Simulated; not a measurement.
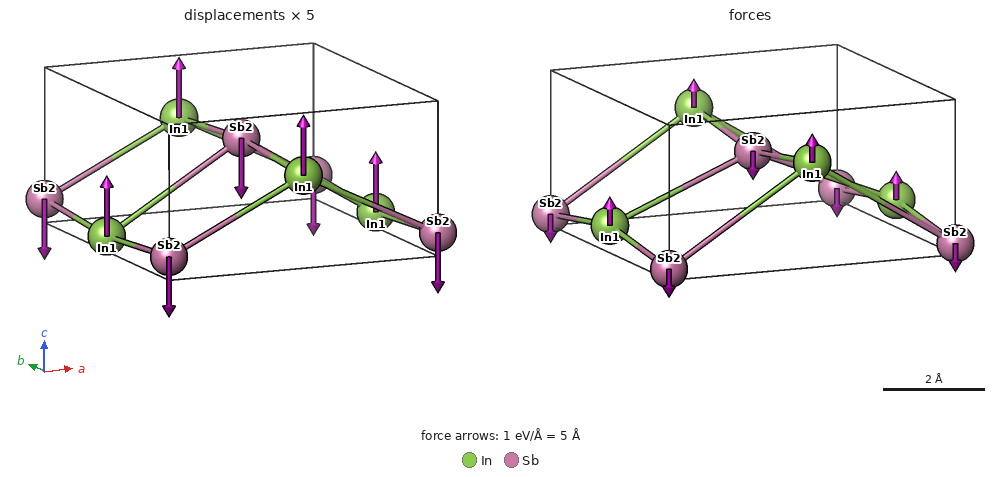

Left: a symmetric starting cell of InSb, with purple arrows for the displacements applied to it (without the part that the change of the cell carries along). Right: the displaced structure with the computed forces. Besides, the cell is strained by +6.5 % along a, −0.1 % along c, −4.9 % along b (volume +1.1 %). Style: ball-and-stick. Shown: the conventional cell (2 times the calculation's cell), slightly off an axis. Lengths and directions refer to the drawn axes.

Method: DFT PBE, scalar-relativistic, plane waves, PAW. Settings: plane-wave cutoff 420 eV; k-point mesh 16 × 16 × 16; occupations gaussian; smearing width 0.1 eV; no spin polarisation.

### How do the forces relate to the distortion?

Atoms are displaced by 0.25 Å relative to the cell: In1 0.25 Å along +c, Sb2 0.25 Å along −c. No relaxation follows. The starting cell wasn't computed here and needn't be at equilibrium, so the pressure needn't be due to the change alone. The pressure is 0.2 GPa (not all of it need come from the change, since the unchanged cell can be under pressure at this level too). The principal stresses (compression positive) are 4.3 GPa along b, 0.2 GPa along c, −4.0 GPa along a. The largest forces, 0.12 eV/Å, act on In1 and Sb2; on Sb2 it points along −c. The forces point along the displacements, not back (cosine 1.00). Near-neighbour distances before and after: In–Sb 3.249 → 3.654 Å, In–Sb 3.084 → 2.947 Å, In–Sb 3.410 → 3.357 Å. The space group stays Imm2 (No. 44).

The PBE single point behind this (2 atoms in its input) took 2.2 min of wall time on one thread (processor not recorded). Launch command: `dft run input.yaml --threads 1 --pin off --max-ram 1331MiB --backend cpu --events-out ev --progress --plain --runs-dir out`. The program was a development build.
